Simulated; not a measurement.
**Single-point calculation of TaRu**

The run: single-point calculation of TaRu (slab, 16 atoms in the cell). Method and program: DFT PBEsol, scalar-relativistic, plane waves, PAW, no spin polarisation.

The structure derives from an entry of the Crystallography Open Database. It belongs to a series of runs on one base structure; here: (2 1 0) slab cut from the bulk. Figures and captions count atoms from 1; the log counts them from 0 in places.

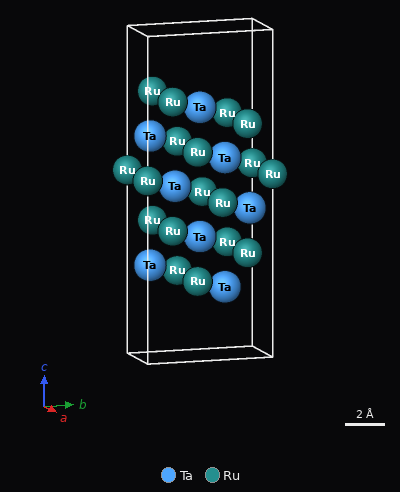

Figure 1. The input geometry (spheres-only view of the cell of the calculation, with the vacuum cut short, seen slightly off an axis). An atom can appear more than once, as a periodic image.

## Key numbers

- outcome: converged
- electrons treated: 232
- free energy: −124979.1417 eV
- work function, top face: 4.26 eV
- work function, bottom face: 4.29 eV
- Fermi energy: 6.967 eV
- gap on the k-point mesh: none (metallic)
- work function (upper face): 4.26 eV
- largest force (length of the vector): 2.645 eV/Å
- hardware: 8 threads of AMD EPYC (Zen 5), 32 GiB of memory available, shared host
- wall time: 7.3 s (CPU time 56 s)
- peak memory: 3.3 GiB

## Remarks

Spin–orbit coupling is left out, which matters for Ta.

## Input
```yaml
crystal:
  lattice:
    - [3.3872292518, 0.0, 0.0]
    - [0.0, 6.7606544076, 0.0]
    - [0.0, 0.0, 25.1409816114]
  atoms:
    - { symbol: Ta, position: [0.5, 0.7, 0.2983177076] }
    - { symbol: Ru, position: [0.0, 0.4, 0.3252086799] }
    - { symbol: Ta, position: [0.5, 0.1, 0.3520996522] }
    - { symbol: Ru, position: [0.0, 0.8, 0.3789906245] }
    - { symbol: Ta, position: [0.5, 0.5, 0.4058815969] }
    - { symbol: Ru, position: [0.0, 0.2, 0.4327725692] }
    - { symbol: Ta, position: [0.5, 0.9, 0.4596635415] }
    - { symbol: Ru, position: [0.0, 0.6, 0.4865545138] }
    - { symbol: Ta, position: [0.5, 0.3, 0.5134454862] }
    - { symbol: Ru, position: [0.0, 0.0, 0.5403364585] }
    - { symbol: Ta, position: [0.5, 0.7, 0.5672274308] }
    - { symbol: Ru, position: [0.0, 0.4, 0.5941184031] }
    - { symbol: Ta, position: [0.5, 0.1, 0.6210093755] }
    - { symbol: Ru, position: [0.0, 0.8, 0.6479003478] }
    - { symbol: Ta, position: [0.5, 0.5, 0.6747913201] }
    - { symbol: Ru, position: [0.0, 0.2, 0.7016822924] }
basis:
  ecutwfc: 420
kpoints:
  mp_grid: { grid: [10, 5, 1] }
hamiltonian:
  xc: pbesol
scf:
  occupations: { method: gaussian, width: 0.1 }
output:
  forces: true
  eigenvalues: true
efield:
  axis: 3
  dipole_correction: true
  ramp_width: 0.04
```

Launched with:
```bash
dft run input.yaml --threads 8 --pin off --max-ram 15360MiB --backend cpu --events-out ev --progress --plain --runs-dir out
```

## The program's output
```
Engine: dft, x86_64-unknown-linux-gnu
Pseudopotentials: kind: paw
Pseudopotential: Ta, paw, valence charge 13, recommended cutoff 420 eV (normal), Ta.paw
Pseudopotential: Ru, paw, valence charge 16, recommended cutoff 420 eV (normal), Ru.paw
Functional definition: PBEsol
  exchange = pbesol_x
  correlation = pbesol_c
Crystal: 16 atoms, lattice volume = 575.726 Å³
Basis set: ecut = 420 eV, 11285 PW (Γ), exchange–correlation on 48×96×360 points (8 copies of the dense FFT grid, shifted against one another)
Bands: 140, of which v1, the nominal top of the filled ones, is band 116 counted from 1 (115 counted from 0)
Symmetry: 2 space group operations
Space group: Pm (ITA 6), of the structure as read, at distance tolerance 8.3e-5 Å
k-points: 18 of 50 (time reversal used)
Non-local potential: Ta, projectors of the file, l = 0: 3, l = 1: 2, l = 2: 2, l = 3: 1
Non-local potential: Ru, projectors of the file, l = 0: 3, l = 1: 2, l = 2: 2, l = 3: 1
PAW form: soft (Blöchl's): semilocal exchange-correlation on the pseudo side does not see the compensation charge
PAW frozen core: Ta, regenerated for the run's functional, and the local potential with it (the file was generated under x = pbe(κ = 0.804, μ = 0.2195149727645171), c = pbe(β = 0.06672455060314922))
PAW frozen core: Ru, regenerated for the run's functional, and the local potential with it (the file was generated under x = pbe(κ = 0.804, μ = 0.2195149727645171), c = pbe(β = 0.06672455060314922))
PAW one-centre angular grid: Ta, 590 points (default); XC on 64 Gauss nodes
PAW one-centre angular grid: Ru, 590 points (default); XC on 64 Gauss nodes
Initial density: superposition of atomic densities (neutral atoms: chi_scale 0, normalization atom), corrected by the library's trained network
Initial wavefunctions: pseudopotential atomic-orbital guess
Functional: x = pbesol(κ = 0.804, μ = 0.12345679012345678), c = pbesol(β = 0.046)
SCF iter   1: F=—  HF=-124979.257931 eV  |F-HF|=—  |Δ(HF+E_count)|=         —  Δρ=9.74e-3  dr2=3.59e0  ethr=1.77e-3  p=0.019 e·Å  D=5.86e-3 V/Å  ΔV_dip=-0.15 eV  dr2_dipole=8.04e-2  V_vac-E_F(+/−)=4.11/4.25 eV  ⟨swp⟩=8.8  Hψ=12129  notcnv=0
efield: sawtooth ramp at fractional position 0.9800 (placed from the atoms, in the widest stretch of the axis that holds none; the zero of the levels goes with the place), width 0.0400; the density the first Hamiltonian is built on has a dipole p = 0.019 e·Å; the dipole correction subtracts the counter field D = 5.86e-3 V/Å, which shifts the + side's vacuum level by -0.15 eV against the − side's; the planar-averaged density in the ramp window peaks in size at 1.8e-5 e/Å³
preconditioner: auto → LDOS  [metal: Δε(μ)=0.010 eV  Ē_g=4.210 eV  σ=0.100 eV  W_gap=0.06  n_scr=132 (ndim 8)  ℏωp=15.8 eV  f_vac=0.491  D(μ)=21.48/eV (n_scr^D=170)  β→1.0]
SCF iter   2: F=—  HF=-124979.159466 eV  |F-HF|=—  |Δ(HF+E_count)|=   9.85e-2  Δρ=5.24e-3  dr2=2.48e-1  ethr=1.55e-3  p=0.007 e·Å  D=2.27e-3 V/Å  ΔV_dip=-0.06 eV  dr2_dipole=4.34e-2  V_vac-E_F(+/−)=4.28/4.33 eV  ⟨swp⟩=2.0  Hψ=3064  notcnv=0  defer=212
SCF iter   3: F=—  HF=-124979.143970 eV  |F-HF|=—  |Δ(HF+E_count)|=   1.55e-2  Δρ=1.73e-3  dr2=5.09e-2  ethr=1.07e-4  p=0.007 e·Å  D=2.22e-3 V/Å  ΔV_dip=-0.06 eV  dr2_dipole=3.29e-3  V_vac-E_F(+/−)=4.26/4.31 eV  ⟨swp⟩=2.1  Hψ=3403  notcnv=0  defer=217
SCF iter   4: F=—  HF=-124979.141681 eV  |F-HF|=—  |Δ(HF+E_count)|=   2.29e-3  Δρ=4.16e-4  dr2=3.85e-3  ethr=2.19e-5  p=0.005 e·Å  D=1.55e-3 V/Å  ΔV_dip=-0.04 eV  dr2_dipole=9.80e-5  V_vac-E_F(+/−)=4.26/4.30 eV  ⟨swp⟩=2.0  Hψ=3062  notcnv=0  defer=217
SCF iter   5: F=—  HF=-124979.141557 eV  |F-HF|=—  |Δ(HF+E_count)|=   1.24e-4  Δρ=1.28e-4  dr2=2.79e-4  ethr=1.66e-6  p=0.004 e·Å  D=1.36e-3 V/Å  ΔV_dip=-0.03 eV  dr2_dipole=1.03e-5  V_vac-E_F(+/−)=4.26/4.30 eV  ⟨swp⟩=2.0  Hψ=3204  notcnv=0  defer=217
SCF iter   6: F=—  HF=-124979.141584 eV  |F-HF|=—  |Δ(HF+E_count)|=   2.67e-5  Δρ=4.13e-5  dr2=2.48e-5  ethr=1.20e-7  p=0.004 e·Å  D=1.19e-3 V/Å  ΔV_dip=-0.03 eV  dr2_dipole=7.40e-7  V_vac-E_F(+/−)=4.26/4.29 eV  ⟨swp⟩=2.0  Hψ=3073  notcnv=0  defer=217
SCF iter   7: F=—  HF=-124979.141671 eV  |F-HF|=—  |Δ(HF+E_count)|=   8.74e-5  Δρ=1.40e-5  dr2=2.83e-6  ethr=1.07e-8  p=0.004 e·Å  D=1.10e-3 V/Å  ΔV_dip=-0.03 eV  dr2_dipole=5.88e-9  V_vac-E_F(+/−)=4.26/4.29 eV  ⟨swp⟩=2.3  Hψ=3475  notcnv=0  defer=87
SCF iter   8: F=—  HF=-124979.141673 eV  |F-HF|=—  |Δ(HF+E_count)|=   1.76e-6  Δρ=6.01e-6  dr2=4.04e-7  ethr=1.22e-9  p=0.003 e·Å  D=1.06e-3 V/Å  ΔV_dip=-0.03 eV  dr2_dipole=7.84e-10  V_vac-E_F(+/−)=4.26/4.29 eV  ⟨swp⟩=2.2  Hψ=3509  notcnv=0  defer=87
SCF iter   9: F=-124979.141673 eV  HF=-124979.141673 eV  |F-HF|=3.92e-8  |Δ(HF+E_count)|=   1.91e-7  Δρ=2.01e-6  dr2=3.99e-8  ethr=4.31e-11  p=0.003 e·Å  D=1.04e-3 V/Å  ΔV_dip=-0.03 eV  dr2_dipole=1.32e-12  V_vac-E_F(+/−)=4.26/4.29 eV  ⟨swp⟩=14.4  Hψ=12654  notcnv=0
SCF 1 converged in 9 iterations: F = -124979.141673 eV  dr2 = 3.99e-8
  greatest PAW one-centre occupation: 1.000 electrons in one spin orbital (limit 2), on the Ta atom at site 10 (counted from 0), in its partial waves of l = 0
SCF converged after 9 iterations
Free energy (F): -124979.141673 eV
Harris-Foulkes:  -124979.141673 eV  (|F-HF|=3.92e-8)
Internal energy: -124979.031134 eV  (E = F + TS)
E sigma→0 (E₀):  -124979.086404 eV
Entropy (-TS):   -0.110539 eV (-6.909 meV/atom)
Fermi energy:    6.966615 eV
Dipole field:    D = 0.001046 V/Å  (p = 0.003328 e·Å, saw-weighted, corrected)
Work function:   Φ+ = 4.2601 eV   Φ− = 4.2864 eV
Levels:          The Fermi level and band energies are counted from a zero that moves with the ramp; work functions are not
--- Per-component energies (eV) ---
  E_band       = -4678.910387
  E_kinetic    = 7027.436446
  E_local      = -303355.214973  (includes V_loc(G=0)·N_el)
  E_nonlocal   = 2901.554470
  E_hartree    = 147486.923460
  E_xc         = -3239.204342
  E_vxc        = -3523.301487  (∫ρ·V_xc dr)
  E_paw        = -93376.958579  (= ΣΔE_a)
  E_vpaw       = -2703.183215  (= ΣTr[D̂ρ^β])
  E_aug_tail   = -0.000470  (compensation charges beyond the density's cutoff)
  E_efield     = 0.000002  (sawtooth field / dipole correction)
  E_vefield    = -0.008481  (∫n·V_field dr)
  E_ewald      = 117572.697311
  E_core_change = 3.735540  (= ΣΔE_core)
  E_smearing   = -0.110539  (= −TS)
  E_closure    = -0.000000  (closes the sum)
  Σ components = -124979.141673   (vs F -124979.141673, Δ=0.00e0)
--- Forces (eV/Å), atoms counted from 1 ---
  atom   1  Ta     0.00000000    -0.58725201     1.69937972
  atom   2  Ru     0.00000000     0.96783421     0.82828244
  atom   3  Ta     0.00000000     0.04477686    -0.99049487
  atom   4  Ru     0.00000000     0.07680100    -0.83017645
  atom   5  Ta     0.00000000    -0.36358830    -1.05782749
  atom   6  Ru     0.00000000    -0.22194733     0.00818744
  atom   7  Ta     0.00000000     0.16977079     0.15279373
  atom   8  Ru     0.00000000    -0.04310235     0.07110082
  atom   9  Ta     0.00000000     0.00933455    -0.26602804
  atom  10  Ru     0.00000000     0.34728735    -0.18075714
  atom  11  Ta     0.00000000     0.11520715     0.69801134
  atom  12  Ru     0.00000000    -0.18251587     0.57319330
  atom  13  Ta     0.00000000    -0.33095196     1.82559052
  atom  14  Ru     0.00000000    -0.54468329    -0.40523575
  atom  15  Ta     0.00000000    -0.54364409     0.28498978
  atom  16  Ru     0.00000000     1.08671339    -2.41112818
  max |Σ_I F_I| component: 1.19e-4 eV/Å
--- Band table (eV; the first three rows and the last of 18) ---
  k-point 0: bands = ["-65.9313", "-65.8993", "-65.8612", "-65.8469", "-65.8120", "-65.4269", "-65.4059", "-65.1322", "-61.6531", "-61.6321", "-61.3692", "-61.3311", "-61.3054", "-61.2932", "-61.2788", "-61.2726", "-36.0373", "-36.0308", "-35.9883", "-35.9636", "-35.9550", "-35.9470", "-35.9448", "-35.9441", "-35.8952", "-35.8897", "-35.8808", "-35.8788", "-35.8515", "-35.8393", "-35.8290", "-35.5336", "-35.4986", "-35.4755", "-35.4671", "-35.3941", "-35.3434", "-35.2835", "-35.1289", "-35.1023", "-28.2655", "-28.2546", "-28.1186", "-28.0903", "-28.0426", "-28.0040", "-27.9692", "-27.9544", "-27.9434", "-27.9282", "-27.8344", "-27.8267", "-27.7963", "-27.7875", "-27.7699", "-27.7591", "-27.7471", "-27.7367", "-27.7283", "-27.6786", "-27.6688", "-27.6399", "-27.6266", "-27.6000", "-1.3762", "-0.2590", "1.0118", "1.2302", "1.3776", "1.4114", "1.5361", "1.7423", "1.8792", "1.9664", "2.0434", "2.1344", "2.3582", "2.3877", "2.6936", "2.8448", "2.9515", "3.0693", "3.0986", "3.2347", "3.3377", "3.3977", "3.5517", "3.7027", "3.7711", "3.8866", "3.8992", "4.0691", "4.0980", "4.3540", "4.4567", "4.4716", "4.6809", "4.6888", "4.7470", "4.8018", "4.9316", "5.0435", "5.1286", "5.2678", "5.3270", "5.3613", "5.4561", "5.5371", "5.7104", "5.7769", "5.8112", "6.1785", "6.2932", "6.5960", "6.7714", "6.9634", "7.1034", "7.1641", "7.2118", "7.3543", "7.4135", "7.5336", "7.6351", "7.7728", "7.9034", "8.0183", "8.0397", "8.1219", "8.2295", "8.4242", "8.4627", "8.5105", "8.5454", "8.6214", "8.7198", "8.7959", "9.0263", "9.0304", "9.0421", "9.1379"]
  k-point 1: bands = ["-65.9312", "-65.8993", "-65.8611", "-65.8470", "-65.8120", "-65.4269", "-65.4059", "-65.1322", "-61.6531", "-61.6321", "-61.3691", "-61.3309", "-61.3058", "-61.2943", "-61.2781", "-61.2722", "-36.0382", "-36.0308", "-35.9889", "-35.9638", "-35.9575", "-35.9466", "-35.9440", "-35.9434", "-35.8950", "-35.8910", "-35.8800", "-35.8795", "-35.8517", "-35.8361", "-35.8290", "-35.5336", "-35.4984", "-35.4756", "-35.4671", "-35.3941", "-35.3434", "-35.2836", "-35.1286", "-35.1023", "-28.2659", "-28.2529", "-28.1080", "-28.0863", "-28.0394", "-28.0049", "-27.9566", "-27.9546", "-27.9436", "-27.9377", "-27.8529", "-27.8231", "-27.7966", "-27.7882", "-27.7749", "-27.7598", "-27.7515", "-27.7366", "-27.7309", "-27.6780", "-27.6652", "-27.6417", "-27.6269", "-27.5954", "-1.1829", "-0.0937", "0.9989", "1.0582", "1.2931", "1.3546", "1.5271", "1.6465", "1.7558", "1.9137", "1.9970", "2.2639", "2.3308", "2.4154", "2.5836", "2.8052", "2.8101", "2.8889", "2.9973", "3.0972", "3.3351", "3.3778", "3.4456", "3.6369", "3.7697", "3.8542", "4.0179", "4.0345", "4.2762", "4.3113", "4.4153", "4.6697", "4.7184", "4.7283", "4.8513", "4.8953", "4.9326", "5.1807", "5.2460", "5.2531", "5.3038", "5.4793", "5.4933", "5.6442", "5.7219", "5.8018", "5.9867", "6.1613", "6.3346", "6.5571", "6.8234", "6.9360", "7.1541", "7.2232", "7.2316", "7.5227", "7.6112", "7.6631", "7.7261", "7.8063", "7.8560", "7.9469", "8.0192", "8.1521", "8.1665", "8.2846", "8.4604", "8.4774", "8.5920", "8.7064", "8.7228", "8.8032", "8.8484", "9.0079", "9.0740", "9.1798"]
  k-point 2: bands = ["-65.9312", "-65.8992", "-65.8610", "-65.8473", "-65.8120", "-65.4269", "-65.4059", "-65.1322", "-61.6532", "-61.6321", "-61.3691", "-61.3304", "-61.3065", "-61.2956", "-61.2772", "-61.2714", "-36.0400", "-36.0305", "-35.9903", "-35.9644", "-35.9585", "-35.9460", "-35.9441", "-35.9439", "-35.8946", "-35.8913", "-35.8805", "-35.8795", "-35.8530", "-35.8310", "-35.8290", "-35.5336", "-35.4981", "-35.4756", "-35.4671", "-35.3941", "-35.3434", "-35.2838", "-35.1280", "-35.1023", "-28.2667", "-28.2505", "-28.0933", "-28.0776", "-28.0206", "-28.0050", "-27.9575", "-27.9548", "-27.9438", "-27.9419", "-27.8759", "-27.8332", "-27.7971", "-27.7892", "-27.7759", "-27.7625", "-27.7534", "-27.7498", "-27.7254", "-27.6768", "-27.6649", "-27.6428", "-27.6237", "-27.5901", "-0.6337", "0.1601", "0.3909", "1.0285", "1.0546", "1.2511", "1.4922", "1.6830", "1.8066", "1.9581", "2.0221", "2.1197", "2.2544", "2.4487", "2.5083", "2.5547", "2.6631", "2.6880", "2.8219", "3.0615", "3.0676", "3.1475", "3.5501", "3.6172", "3.7866", "3.7994", "3.9245", "4.1811", "4.2394", "4.4078", "4.6015", "4.7877", "4.9566", "4.9748", "4.9861", "5.0801", "5.1566", "5.1874", "5.2407", "5.3201", "5.3629", "5.5286", "5.5496", "5.6856", "5.7601", "5.9044", "6.0048", "6.2294", "6.4854", "6.6534", "6.8648", "6.9700", "7.0045", "7.2745", "7.3710", "7.5731", "7.6279", "7.6856", "7.7829", "7.8274", "7.9356", "8.0742", "8.1332", "8.2517", "8.2620", "8.3102", "8.4112", "8.5224", "8.5273", "8.6016", "8.7061", "8.8007", "8.8956", "8.9101", "8.9773", "9.0732"]
  k-point 17: bands = ["-65.9275", "-65.8955", "-65.8574", "-65.8437", "-65.8085", "-65.4235", "-65.4025", "-65.1292", "-61.6489", "-61.6280", "-61.3651", "-61.3266", "-61.3027", "-61.2913", "-61.2725", "-61.2666", "-36.0383", "-36.0269", "-36.0066", "-36.0047", "-35.9834", "-35.9649", "-35.9585", "-35.9581", "-35.9411", "-35.9388", "-35.8906", "-35.8892", "-35.8726", "-35.8459", "-35.8241", "-35.5328", "-35.5294", "-35.5246", "-35.4938", "-35.3893", "-35.3386", "-35.2789", "-35.1556", "-35.1246", "-28.2501", "-28.2354", "-28.0894", "-28.0876", "-28.0799", "-28.0725", "-28.0195", "-27.9824", "-27.9494", "-27.9413", "-27.9310", "-27.9288", "-27.8964", "-27.8836", "-27.8694", "-27.8508", "-27.8187", "-27.8137", "-27.7728", "-27.7383", "-27.6584", "-27.6389", "-27.6203", "-27.5800", "1.0711", "1.4164", "1.4622", "1.5928", "1.8552", "1.8649", "2.0923", "2.2681", "2.3246", "2.5422", "2.7887", "2.9670", "3.0387", "3.1513", "3.3151", "3.4015", "3.4985", "3.5422", "3.6496", "3.6525", "3.8381", "3.8484", "3.9042", "3.9444", "3.9983", "4.0347", "4.1304", "4.1670", "4.2715", "4.3023", "4.4057", "4.5143", "4.5314", "4.6128", "4.7685", "4.8163", "4.9099", "4.9956", "5.0491", "5.2772", "5.3449", "5.5565", "5.6542", "6.0311", "6.0650", "6.2856", "6.3197", "6.3706", "6.4540", "6.5034", "6.5686", "6.6549", "6.7795", "6.8424", "6.8951", "7.1363", "7.2397", "7.3280", "7.4604", "7.5113", "7.5611", "7.6161", "7.8240", "7.8906", "8.1030", "8.1032", "8.3768", "8.4187", "8.6430", "8.7327", "8.9629", "9.2655", "9.3841", "9.4019", "9.6024", "9.6496"]
```

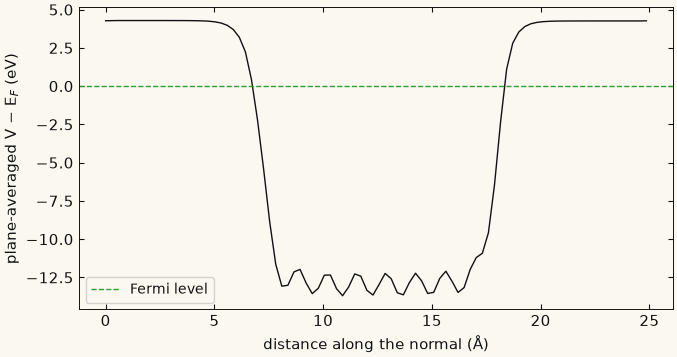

Figure 2. Plane average of the electrostatic potential energy of an electron across the cell, from the Fermi level. The vacuum level lies 4.26 eV above the Fermi level on the upper side and 4.29 eV on the lower.

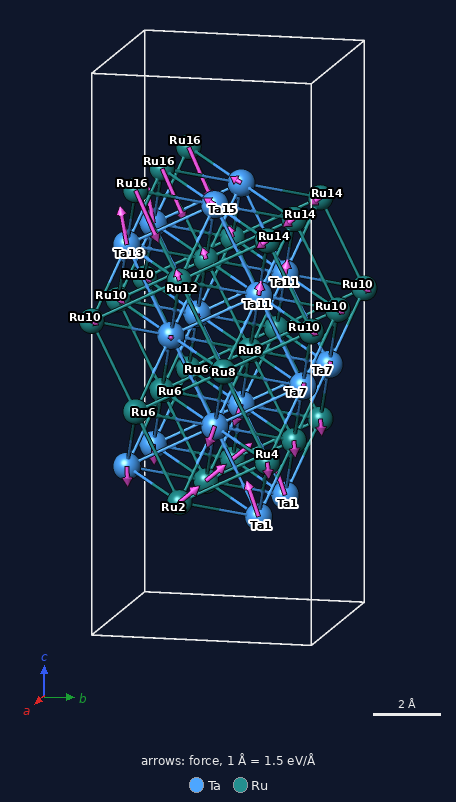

Figure 3. Forces on the atoms as pink arrows (ball-and-stick view of the 2 × 1 repeat of the cell, with the vacuum cut short, seen slightly off an axis; atoms are numbered from 1 in the order of the input); the smallest are left out. The largest act on Ru16 (2.64 eV/Å); Ta13 (1.86 eV/Å); Ta1 (1.80 eV/Å); Ru2 (1.27 eV/Å), among others. The geometry is not a stationary point of this energy.

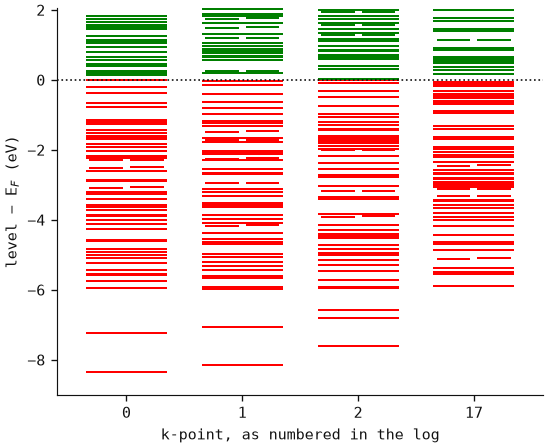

Figure 4. Kohn–Sham levels near the Fermi level (dotted) at the few k-points that the log prints; levels within 0.02 eV of each other stand side by side. The system is metallic on the full mesh.
